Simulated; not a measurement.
## A point defect in BaTiO3: an electron-density study

Supercell: a = 8.01 Å, b = 8.01 Å, c = 8.01 Å, α = 90.00°, β = 90.00°, γ = 90.00°.

Level of theory: DFT PBE, scalar-relativistic, plane waves, PAW.

Core electrons are frozen (PAW), so the maps are meaningful between the atoms, not at the nuclei.

### 1. The defect

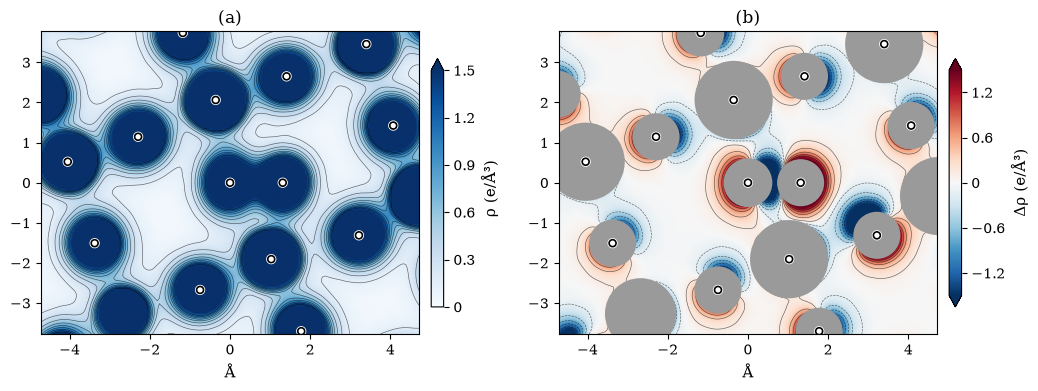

A point defect in BaTiO3, in a 40-site supercell (relaxed): (a) valence pseudo-density and (b) its difference from the perfect crystal, on a plane through the defect site (centre) and two of its neighbours; periodic copies of the defect may show near the edges. Circles mark nuclei; grey discs cover the cores in (b).

Host space group Pm-3m; k mesh 2×2×2, Gaussian smearing of 0.05 eV; spin-polarised. Periodic copies of the defect are only 8.0 Å apart, so its states may overlap. The defect started at one place with small seeded moments; other sites and spin states weren't tried.

Which defect is it: a titanium vacancy, interstitial Li or interstitial N?

Answer. Interstitial N: the cell holds an extra atom off the host sites. Counted by group (filled d shells left out), the cell holds 5 valence electrons more than the perfect one.

### 2. Spin

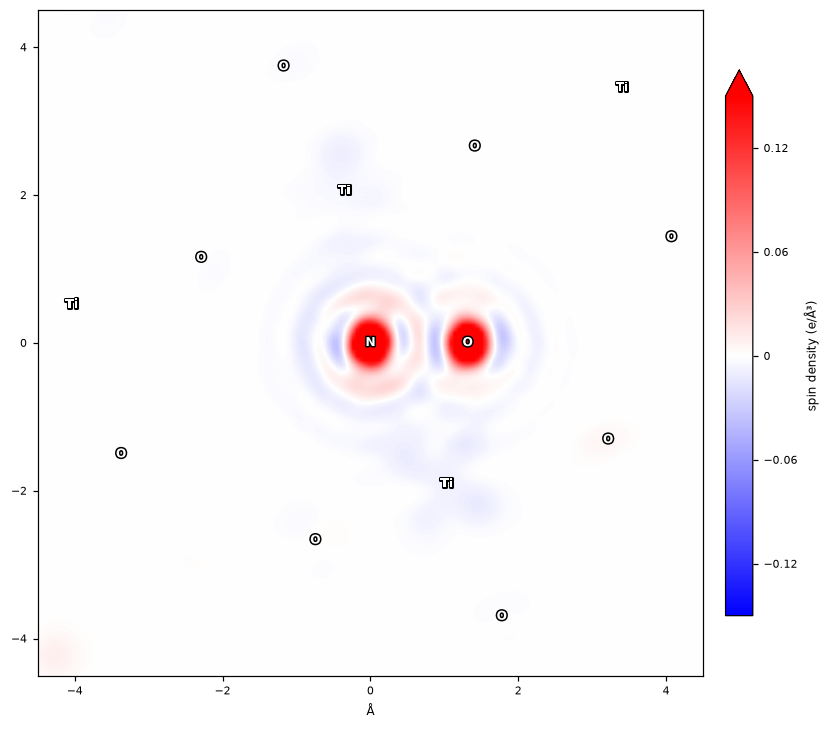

Interstitial N in BaTiO3 (40-site supercell, relaxed). Spin density (up less down): a map on a plane through the defect site (centre) and two of its neighbours; periodic copies of the defect may show near the edges.

What does the spin density show?

Answer. The supercell carries 1.0 μB.
- The unpaired spin is localised: about 95 % of it stands above the even share that like atoms far from the site hold, and about 80 % lies on the two atoms within 1.6 Å of the site, out of 41. The largest shares are on the N atom at the site (55 %) and one O atom 1.3 Å from the site (25 %).
- Shares are sums over atomic cells sized by the Bader volumes, so neighbours' cells catch the tails of the central atom's orbitals, and their own moments can be near zero or opposite.

### 3. States near the Fermi level

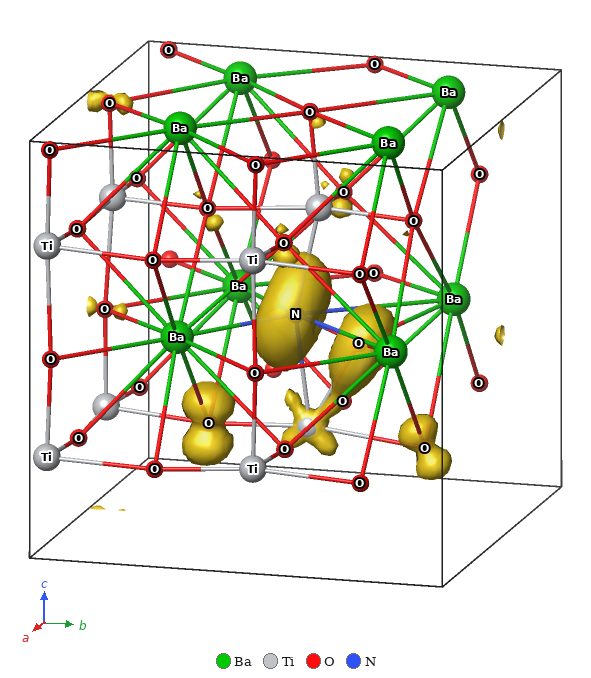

*Interstitial N in BaTiO3 (40-site supercell, relaxed). Density of the Kohn–Sham states between −0.86 and −0.45 eV from the Fermi level (set midway between the highest filled and lowest empty level), scaled to one electron: yellow surface at 0.03 1/Å³, in the supercell (defect at the centre) seen slightly off an axis.*

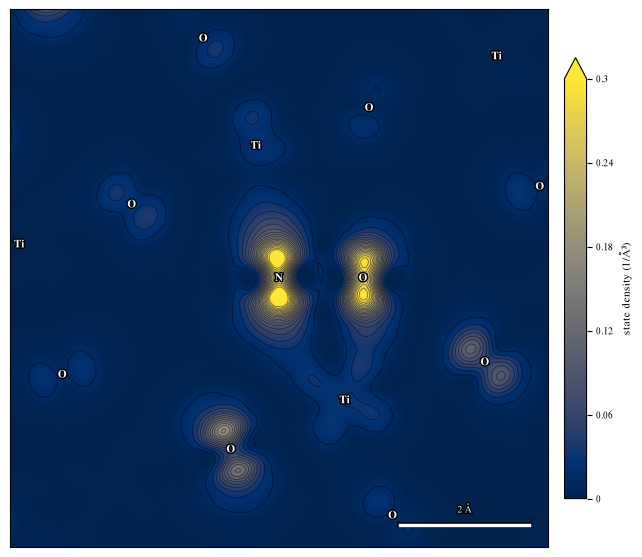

The same field as a map on a plane through the defect site (centre) and two of its neighbours; periodic copies of the defect may show near the edges.

Is this a localised defect state, and where does it sit?

Answer. The summed density of these states is localised: about 85 % of it stands above the even share that like atoms far from the site hold, and about 50 % lies on the two atoms within 1.6 Å of the site, out of 41. The largest shares are on the N atom at the site (30 %), one O atom 1.3 Å from the site (20 %) and one O atom 2.8 Å from the site (10 %). Shares are sums over atomic cells sized by the Bader volumes. Projected on a minimal set of atomic orbitals, a measure other than the cells, its character is O 2p (55 %), N 2p (35 %) and Ti 3d (10 %). The window holds 3 spin-orbitals, filled. The perfect supercell's gap on this k mesh is 1.8 eV (semilocal functionals narrow gaps, and a coarse mesh can miss the band edges).

### 4. Another window

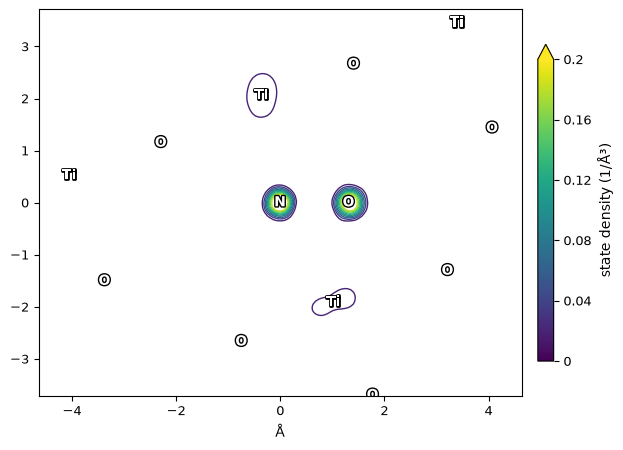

Interstitial N in BaTiO3 (40-site supercell, relaxed). Density of the Kohn–Sham states between +0.45 and +0.66 eV from the Fermi level (set midway between the highest filled and lowest empty level), scaled to one electron: a map on a plane through the defect site (centre) and two of its neighbours; periodic copies of the defect may show near the edges.

Is this a localised defect state, and where does it sit?

Answer. The state is localised: about 85 % of it stands above the even share that like atoms far from the site hold, and about 65 % lies on the two atoms within 1.6 Å of the site, out of 41. The largest shares are on the N atom at the site (40 %) and one O atom 1.3 Å from the site (20 %).
- Shares are sums over atomic cells sized by the Bader volumes.
- Projected on a minimal set of atomic orbitals, a measure other than the cells, its character is N 2p (50 %), O 2p (35 %) and Ti 3d (15 %).
- The window holds 1 spin-orbital, empty, all of one spin.
- The perfect supercell's gap on this k mesh is 1.8 eV (semilocal functionals narrow gaps, and a coarse mesh can miss the band edges).

### 5. Changing the charge

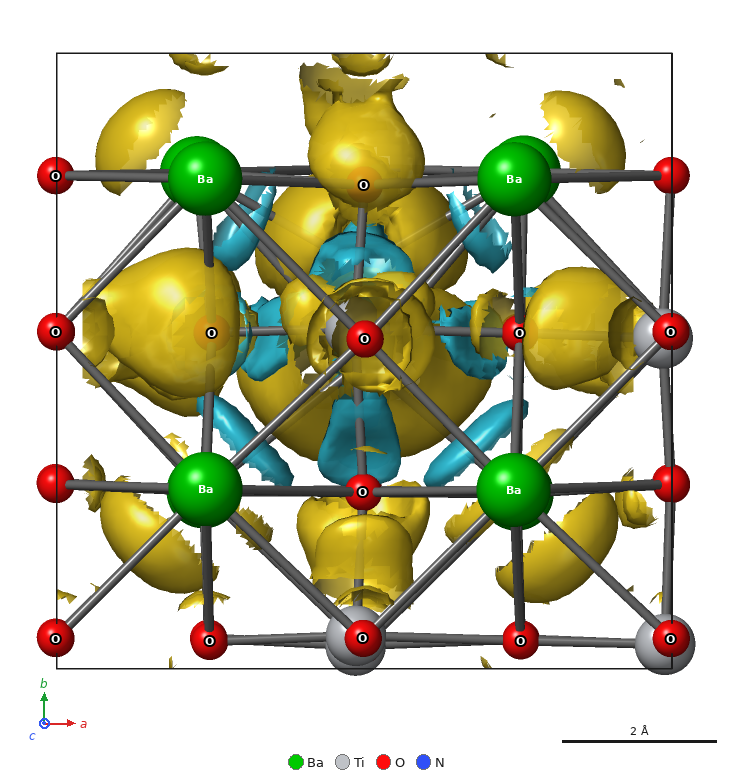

*Interstitial N in BaTiO3 (40-site supercell, charge −1 at the neutral defect's positions). Change of density from the neutral defect, for each electron added, positive where density is gained: yellow surfaces at +0.004 and cyan ones at −0.004 1/Å³, in the supercell (defect at the centre) seen along the c axis (the regions close to the nuclei are left out). Cores are masked to 1.0 Å (Ba), 1.0 Å (Ti), 0.6 Å (O) and 0.6 Å (N).*

Host space group Pm-3m; k mesh 2×2×2, Gaussian smearing of 0.05 eV; spin-polarised; the charge is compensated by a uniform background, with no correction for the cell's size. The N atom has relaxed 1.6 Å away from where it was put; distances are from its end position. Periodic copies of the defect are only 8.0 Å apart, so its states may overlap. The defect started at one place with small seeded moments; other sites and spin states weren't tried.

Where does the charge come from or go?

Answer. The map is the change of the whole density, so it holds the host's screening as well as the carrier: about 30 % of it stands above the even share that like atoms far from the site hold, and about 20 % lies on the two atoms within 1.6 Å of the site, out of 41. The largest shares are on the N atom at the site (15 %) and one O atom 1.3 Å from the site (under 10 %).
Shares are sums over atomic cells sized by the Bader volumes.
The moment goes from 1.0 to 0.0 μB.
The moment changes by about one μB, so the electron added is of one spin; this alone doesn't say whether it belongs to the defect or to a host band.

Run times: 4.5 min (neutral defect), 7 s (perfect supercell), 110 s (state densities) and 4.6 min (charged defect), on 4 threads of Intel(R) Xeon(R) Platinum 8259CL CPU @ 2.50GHz (Skylake/Cascade Lake), with other jobs on the host.
